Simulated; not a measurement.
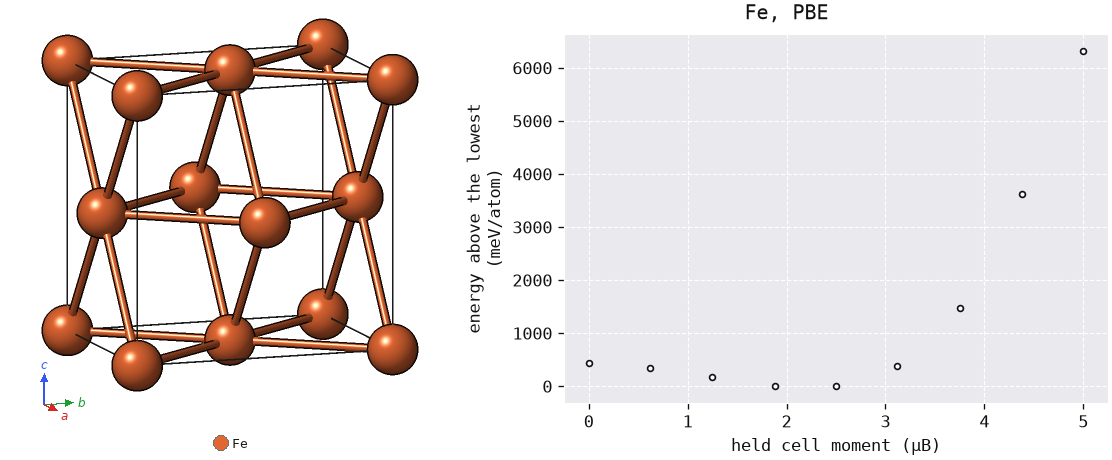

The figure shows the energy above the lowest against held cell moment for Fe, space group Fmmm (No. 69). The conventional cell is drawn beside the plot.

Structure:
```xyz
1
Lattice="0.0000 1.9417 1.9651 1.4984 0.0000 1.9651 1.4984 1.9417 0.0000" Properties=species:S:1:pos:R:3 pbc="T T T"
Fe    0.0000    0.0000    0.0000
```

Method: fixed-spin-moment curve at fixed atoms: the total collinear moment of the cell is held, energies count from the lowest point of the curve; plane-wave DFT of a periodic cell. Level: PBE, collinear spin.

cell charge 0 e; exact exchange fraction 0; potentials PAW default; wave cutoff 420 eV; k mesh 20x20x20; occupation rule Gaussian; occupation width 0.1 eV.

Q: Where is the energy above the lowest lowest, and are there other minima?

A: The lowest computed point is at held cell moment 2.50 μB (0 meV/atom), and no other minimum shows.

Keep in mind: one run started without moments.

Cost: 9 timed runs behind this (PBE single point) took 9 to 27 s of wall time each (median 26 s), on one thread of Arm Neoverse V2. The hosts were shared with other jobs. The program was a development build.
